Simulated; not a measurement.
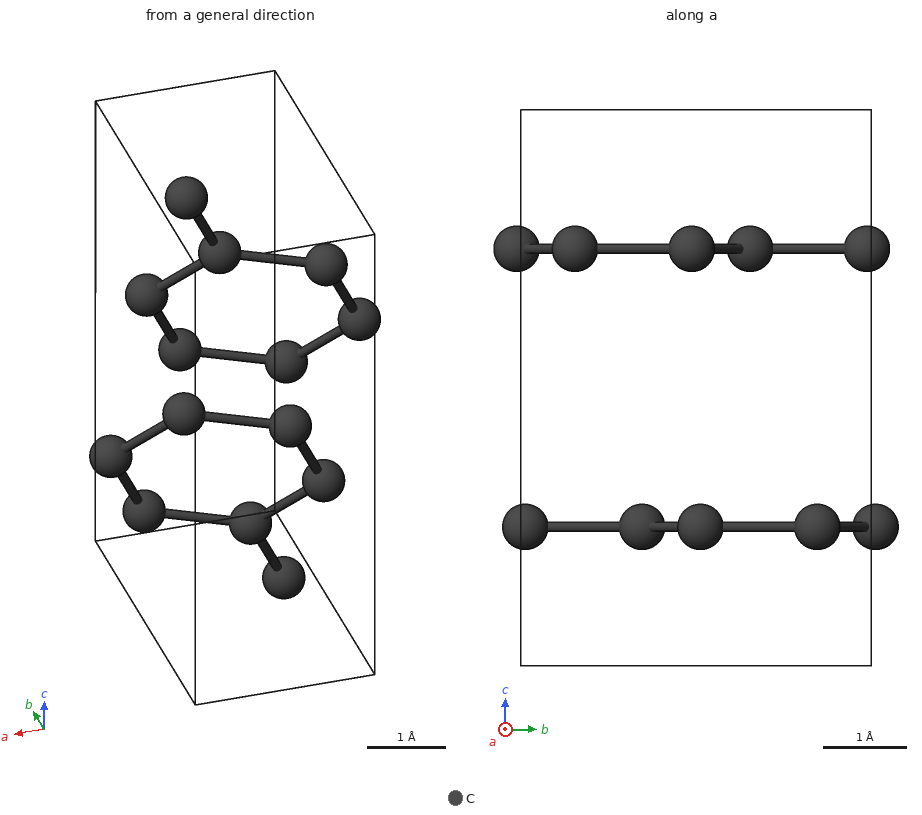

Ball-and-stick representation of a periodic structure, projected from a general direction and along the a axis. The lines enclose the conventional unit cell; boundary atoms appear with their images.

**How many atoms make up the cell?**

8 (carbon), counting shared atoms by their share.

**Identify the Bravais lattice.**

Base-centred orthorhombic.

**Name the space group.**

Cmcm (No. 63), with C on 4c and C on 4c.

**Describe the environment of the C atoms.**

Each C has three C in a trigonal planar arrangement at about 1.4 Å.

**What is the topology of the bonding, in broad terms?**

The bonds build C layers parallel to (001).

The initial geometry was a structure as deposited in the Crystallography Open Database. The cell was then strained or its atoms displaced on purpose. A calculation with the program used it as input.

The LDA single point behind this (4 atoms in its input) took 4.5 s of wall time on 2 threads of Intel Xeon at 2.7 GHz, with a peak memory of 0.4 GiB. The host was shared, so the time is rough. The program was a development build.
